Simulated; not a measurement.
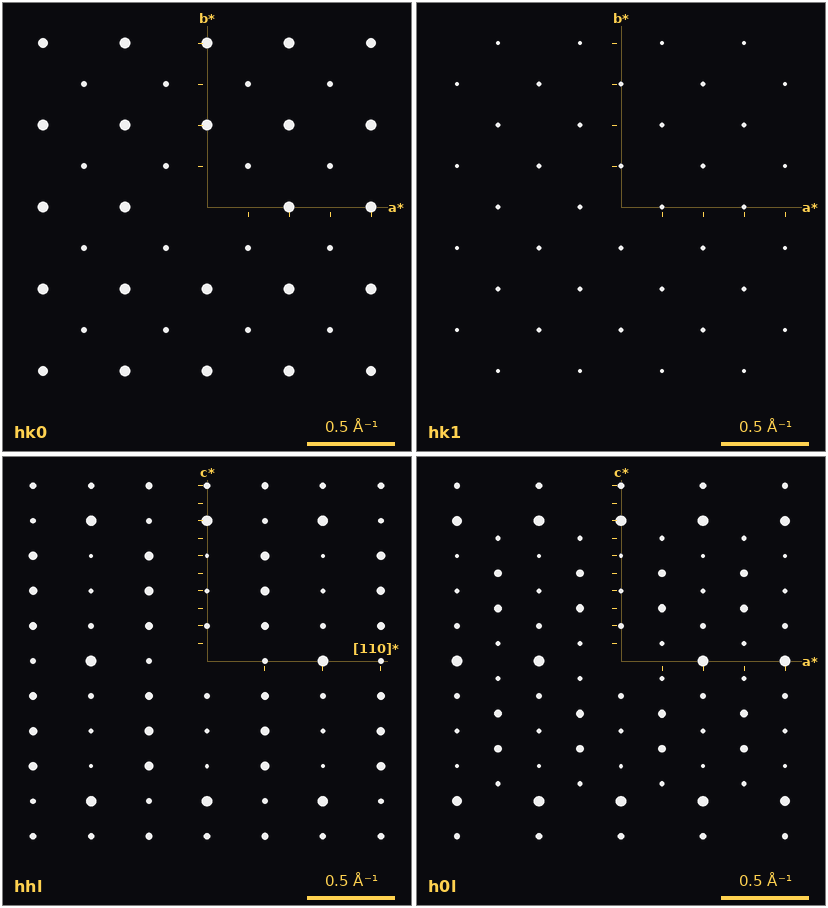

Four undistorted layers of reciprocal space, calculated for a single crystal (neutrons, kinematic |F|², B = 0.5 Å²). Tick marks count the reciprocal lattice steps of the conventional cell along each axis.

The compound is TbGe2Ru2. Structure: the input geometry of an electronic-structure calculation (not necessarily at equilibrium).

**Read the reciprocal cell and give the direct cell.**

a* = 0.237, b* = 0.237, c* = 0.101 Å⁻¹; the cell is tetragonal with a = 4.22 Å, c = 9.88 Å.

**List the systematic absences.**

Reflections are present only under these conditions. hkl: h + k + l = 2n; hk0: h + k = 2n; h0l: h + l = 2n; hhl: l = 2n; h00: h = 2n; 00l: l = 2n. The lattice is body-centred (I). A few very weak reflections are below the display threshold.

**Which space groups fit?**

The intensities have Laue symmetry 4/mmm (the hk0 layer shows 4mm, hk1 shows 4mm). With these conditions the candidates are I422 (No. 97), I4mm (No. 107), I-4m2 (No. 119), I-42m (No. 121), I4/mmm (No. 139). Diffraction geometry alone does not choose among them; the structure has I4/mmm.

Run time: the run behind this (5 atoms in its input) took 53 s (wall time) on 2 threads (processor not recorded). The program was a development build.
